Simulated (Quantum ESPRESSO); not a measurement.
## ZrS2: single-point calculation (part 1 of 2)

- system: ZrS2 (3 atoms in the cell)
- method: Kohn-Sham DFT of a periodic cell, PBEsol, PseudoDojo 0.4.1 SR PBEsol standard, no spin polarisation (Quantum ESPRESSO 7.5)

The structure derives from a Materials Project entry. The volume is scaled by 1.06.

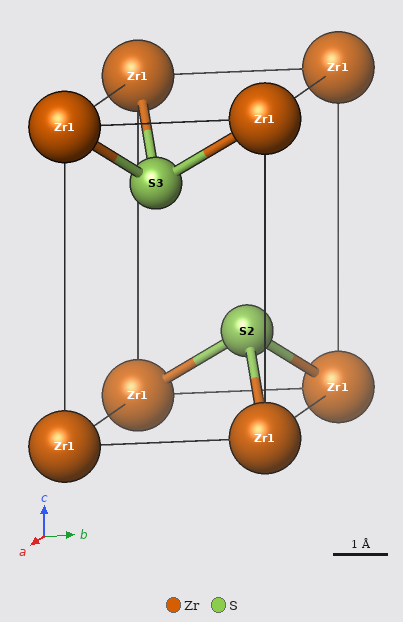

*The input geometry (ball-and-stick view of the cell of the calculation, seen slightly off an axis; atoms are numbered from 1 in the order of the input).*

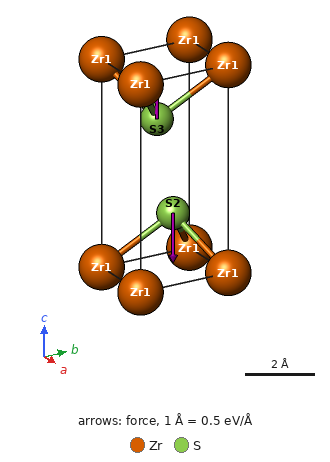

*Forces on the atoms as pink arrows (ball-and-stick view of the cell of the calculation, seen slightly off an axis; atoms are numbered from 1 in the order of the input).*

The largest act on S2, S3 (0.75 eV/Å). The geometry is not a stationary point of this energy.

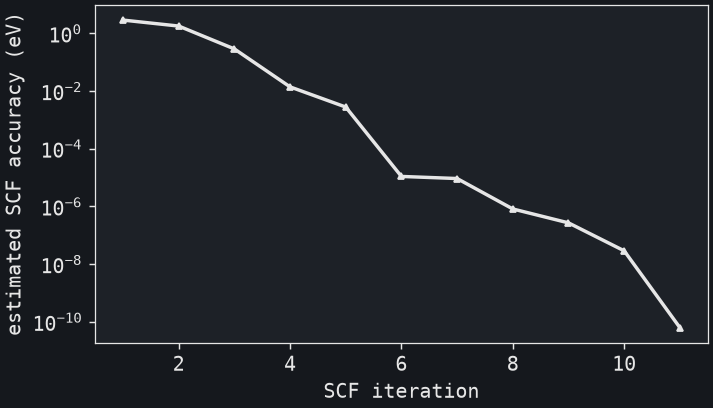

*Convergence of the self-consistent field: estimated SCF accuracy against the iteration.*

The field takes 11 iterations in all.

The input that produced these results follows, with the program's output.

Input file:
```
&CONTROL
  calculation = 'scf'
  prefix = 'pwscf'
  outdir = './tmp'
  pseudo_dir = './pseudo'
  tprnfor = .true.
  tstress = .true.
  disk_io = 'nowf'
/
&SYSTEM
  ibrav = 0
  nat = 3
  ntyp = 2
  ecutwfc = 66
  nbnd = 19
  occupations = 'smearing'
  smearing = 'fd'
  degauss = 0.00367493
/
&ELECTRONS
  conv_thr = 6d-10
  electron_maxstep = 120
  mixing_beta = 0.5
/
ATOMIC_SPECIES
Zr    91.2240 Zr.upf
S     32.0600 S.upf
CELL_PARAMETERS angstrom
   3.7637809802    0.0000000000    0.0000000000
  -1.8818904901    3.2595299432    0.0000000000
   0.0000000000    0.0000000000    6.1595595806
ATOMIC_POSITIONS crystal
Zr     0.0000000000    0.0000000000    0.0000000000
S      0.3333333333    0.6666666667    0.2379099700
S      0.6666666667    0.3333333333    0.7620900300
K_POINTS automatic
8 8 5 0 0 0
```

Launched with:
```bash
OMP_NUM_THREADS=1 pw.x -in pw.in > pw.out
```

Log:
```
This program is part of the open-source Quantum ESPRESSO suite
     for quantum simulation of materials; please cite
         "P. Giannozzi et al., J. Phys.:Condens. Matter 21 395502 (2009);
         "P. Giannozzi et al., J. Phys.:Condens. Matter 29 465901 (2017);
         "P. Giannozzi et al., J. Chem. Phys. 152 154105 (2020);
          URL
     in publications or presentations arising from this work. More details at

     Message from routine setup:
     using ibrav=0 with symmetry is DISCOURAGED, use correct ibrav instead

     G-vector sticks info
     --------------------
     sticks:   dense  smooth     PW     G-vecs:    dense   smooth      PW
     Sum         925     925    265                36961    36961    5697

     Using Slab Decomposition

     bravais-lattice index     =            0
     lattice parameter (alat)  =       7.1125  a.u.
     unit-cell volume          =     509.9476 (a.u.)^3
     number of atoms/cell      =            3
     number of atomic types    =            2
     number of electrons       =        24.00
     number of Kohn-Sham states=           19
     kinetic-energy cutoff     =      66.0000  Ry
     charge density cutoff     =     264.0000  Ry
     scf convergence threshold =      6.0E-10
     mixing beta               =       0.5000
     number of iterations used =            8  plain     mixing
     Exchange-correlation= PBESOL
                           (   1   4  10   8   0   0   0)

     celldm(1)=   7.112515  celldm(2)=   0.000000  celldm(3)=   0.000000
     celldm(4)=   0.000000  celldm(5)=   0.000000  celldm(6)=   0.000000

     crystal axes: (cart. coord. in units of alat)
               a(1) = (   1.000000   0.000000   0.000000 )
               a(2) = (  -0.500000   0.866025   0.000000 )
               a(3) = (   0.000000   0.000000   1.636535 )

     reciprocal axes: (cart. coord. in units 2 pi/alat)
               b(1) = (  1.000000  0.577350 -0.000000 )
               b(2) = (  0.000000  1.154701  0.000000 )
               b(3) = (  0.000000 -0.000000  0.611047 )

     PseudoPot. # 1 for Zr read from file:
     Zr.upf
     Pseudo is Norm-conserving + core correction, Zval = 12.0
     Generated using ONCVPSP code by D. R. Hamann
     Using radial grid of 1604 points,  6 beta functions with:
                l(1) =   0
                l(2) =   0
                l(3) =   1
                l(4) =   1
                l(5) =   2
                l(6) =   2

     PseudoPot. # 2 for S  read from file:
     S.upf
     Pseudo is Norm-conserving + core correction, Zval =  6.0
     Generated using ONCVPSP code by D. R. Hamann
     Using radial grid of 1146 points,  6 beta functions with:
                l(1) =   0
                l(2) =   0
                l(3) =   1
                l(4) =   1
                l(5) =   2
                l(6) =   2

     atomic species   valence    mass     pseudopotential
     Zr               12.00    91.22400     Zr( 1.00)
     S                 6.00    32.06000     S ( 1.00)

     12 Sym. Ops., with inversion, found

   Cartesian axes

     site n.     atom                  positions (alat units)
         1        Zr     tau(   1) = (   0.0000000   0.0000000   0.0000000  )
         2        S      tau(   2) = (  -0.0000000   0.5773503   0.3893480  )
         3        S      tau(   3) = (   0.5000000   0.2886751   1.2471871  )

     number of k points=    40  Fermi-Dirac smearing, width (Ry)=  0.0037
                       cart. coord. in units 2pi/alat
        k(    1) = (   0.0000000   0.0000000   0.0000000), wk =   0.0062500
        k(    2) = (   0.0000000   0.0000000   0.1222094), wk =   0.0125000
        k(    3) = (   0.0000000   0.0000000   0.2444188), wk =   0.0125000
        k(    4) = (   0.0000000   0.1443376   0.0000000), wk =   0.0375000
        k(    5) = (   0.0000000   0.1443376   0.1222094), wk =   0.0375000
        k(    6) = (   0.0000000   0.1443376   0.2444188), wk =   0.0375000
        k(    7) = (   0.0000000   0.2886751   0.0000000), wk =   0.0375000
        k(    8) = (   0.0000000   0.2886751   0.1222094), wk =   0.0375000
        k(    9) = (   0.0000000   0.2886751   0.2444188), wk =   0.0375000
        k(   10) = (   0.0000000   0.4330127   0.0000000), wk =   0.0375000
        k(   11) = (   0.0000000   0.4330127   0.1222094), wk =   0.0375000
        k(   12) = (   0.0000000   0.4330127   0.2444188), wk =   0.0375000
        k(   13) = (   0.0000000  -0.5773503   0.0000000), wk =   0.0187500
        k(   14) = (   0.0000000  -0.5773503   0.1222094), wk =   0.0375000
        k(   15) = (   0.0000000  -0.5773503   0.2444188), wk =   0.0375000
        k(   16) = (   0.1250000   0.2165064   0.0000000), wk =   0.0375000
        k(   17) = (   0.1250000   0.2165064   0.1222094), wk =   0.0750000
        k(   18) = (   0.1250000   0.2165064   0.2444188), wk =   0.0750000
        k(   19) = (   0.1250000   0.3608439   0.0000000), wk =   0.0750000
        k(   20) = (   0.1250000   0.3608439   0.1222094), wk =   0.0750000
        k(   21) = (   0.1250000   0.3608439   0.2444188), wk =   0.0750000
        k(   22) = (   0.1250000   0.5051815   0.0000000), wk =   0.0750000
        k(   23) = (   0.1250000   0.5051815   0.1222094), wk =   0.0750000
        k(   24) = (   0.1250000   0.5051815   0.2444188), wk =   0.0750000
        k(   25) = (   0.2500000   0.4330127   0.0000000), wk =   0.0375000
        k(   26) = (   0.2500000   0.4330127   0.1222094), wk =   0.0750000
        k(   27) = (   0.2500000   0.4330127   0.2444188), wk =   0.0750000
        k(   28) = (   0.2500000   0.5773503   0.0000000), wk =   0.0375000
        k(   29) = (   0.2500000   0.5773503   0.1222094), wk =   0.0750000
        k(   30) = (   0.2500000   0.5773503   0.2444188), wk =   0.0750000
        k(   31) = (   0.0000000   0.1443376  -0.1222094), wk =   0.0375000
        k(   32) = (   0.0000000   0.1443376  -0.2444188), wk =   0.0375000
        k(   33) = (   0.0000000   0.2886751  -0.1222094), wk =   0.0375000
        k(   34) = (   0.0000000   0.2886751  -0.2444188), wk =   0.0375000
        k(   35) = (   0.0000000   0.4330127  -0.1222094), wk =   0.0375000
        k(   36) = (   0.0000000   0.4330127  -0.2444188), wk =   0.0375000
        k(   37) = (  -0.1250000   0.3608439  -0.1222094), wk =   0.0750000
        k(   38) = (  -0.1250000   0.3608439  -0.2444188), wk =   0.0750000
        k(   39) = (  -0.1250000   0.5051815  -0.1222094), wk =   0.0750000
        k(   40) = (  -0.1250000   0.5051815  -0.2444188), wk =   0.0750000

     Dense  grid:    36961 G-vectors     FFT dimensions: (  40,  40,  64)

     Initial potential from superposition of free atoms

     starting charge      23.9978, renormalised to      24.0000
     Starting wfcs are   18 randomized atomic wfcs +    1 random wfcs

     Self-consistent Calculation

     iteration #  1     ecut=    66.00 Ry     beta= 0.50
     Davidson diagonalization with overlap
     ethr =  1.00E-02,  avg # of iterations =  4.8

     Threshold (ethr) on eigenvalues was too large:
     Diagonalizing with lowered threshold

     Davidson diagonalization with overlap
     ethr =  8.74E-04,  avg # of iterations =  1.1

     total energy              =    -145.53694063 Ry
     estimated scf accuracy    <       0.21170252 Ry

     iteration #  2     ecut=    66.00 Ry     beta= 0.50
     Davidson diagonalization with overlap
     ethr =  8.82E-04,  avg # of iterations =  2.0

     total energy              =    -145.56256348 Ry
     estimated scf accuracy    <       0.13482981 Ry

     iteration #  3     ecut=    66.00 Ry     beta= 0.50
     Davidson diagonalization with overlap
     ethr =  5.62E-04,  avg # of iterations =  2.0

     total energy              =    -145.59467030 Ry
     estimated scf accuracy    <       0.02144294 Ry

     iteration #  4     ecut=    66.00 Ry     beta= 0.50
     Davidson diagonalization with overlap
     ethr =  8.93E-05,  avg # of iterations =  2.0

     total energy              =    -145.59716980 Ry
     estimated scf accuracy    <       0.00102257 Ry

     iteration #  5     ecut=    66.00 Ry     beta= 0.50
     Davidson diagonalization with overlap
     ethr =  4.26E-06,  avg # of iterations =  5.2

     total energy              =    -145.59726478 Ry
     estimated scf accuracy    <       0.00020560 Ry

     iteration #  6     ecut=    66.00 Ry     beta= 0.50
     Davidson diagonalization with overlap
     ethr =  8.57E-07,  avg # of iterations =  1.4

     total energy              =    -145.59729833 Ry
     estimated scf accuracy    <       0.00000079 Ry

     iteration #  7     ecut=    66.00 Ry     beta= 0.50
     Davidson diagonalization with overlap
     ethr =  3.31E-09,  avg # of iterations =  4.2

     total energy              =    -145.59729951 Ry
     estimated scf accuracy    <       0.00000068 Ry

     iteration #  8     ecut=    66.00 Ry     beta= 0.50
     Davidson diagonalization with overlap
     ethr =  2.84E-09,  avg # of iterations =  2.0

     total energy              =    -145.59729957 Ry
     estimated scf accuracy    <       0.00000006 Ry

     iteration #  9     ecut=    66.00 Ry     beta= 0.50
     Davidson diagonalization with overlap
     ethr =  2.33E-10,  avg # of iterations =  2.0

     total energy              =    -145.59729959 Ry
     estimated scf accuracy    <       0.00000002 Ry

     iteration # 10     ecut=    66.00 Ry     beta= 0.50
     Davidson diagonalization with overlap
     ethr =  7.27E-11,  avg # of iterations =  1.0

     total energy              =    -145.59729959 Ry
     estimated scf accuracy    <          2.1E-09 Ry

     iteration # 11     ecut=    66.00 Ry     beta= 0.50
     Davidson diagonalization with overlap
     ethr =  8.91E-12,  avg # of iterations =  2.0

     End of self-consistent calculation

          k = 0.0000 0.0000 0.0000 (  4609 PWs)   bands (ev):

   -43.3634 -21.4070 -21.2839 -21.2839  -6.5982  -5.3504   1.7372   3.1237
     3.1237   5.6276   5.6276   5.6927   7.2345   7.2345   8.0029  10.4661
    10.4661  10.9527  11.4048

          k = 0.0000 0.0000 0.1222 (  4602 PWs)   bands (ev):

   -43.3634 -21.4071 -21.2839 -21.2839  -6.5485  -5.4285   1.9546   3.1325
     3.1325   5.2168   5.5968   5.5968   7.2270   7.2270   8.1229  10.5485
    10.5485  11.4005  11.5224

          k = 0.0000 0.0000 0.2444 (  4590 PWs)   bands (ev):

   -43.3634 -21.4073 -21.2839 -21.2839  -6.4515  -5.5702   2.4280   3.1470
     3.1470   4.4312   5.5477   5.5477   7.2145   7.2145   8.2265  10.6877
    10.6877  11.7019  12.3935

          k = 0.0000 0.1443 0.0000 (  4612 PWs)   bands (ev):
```

Cost: the PBEsol single point behind this (3 atoms in its input) needed 44 s of wall time on one thread of Intel Xeon Platinum 8488C (Sapphire Rapids). The host was shared, so the time is rough.
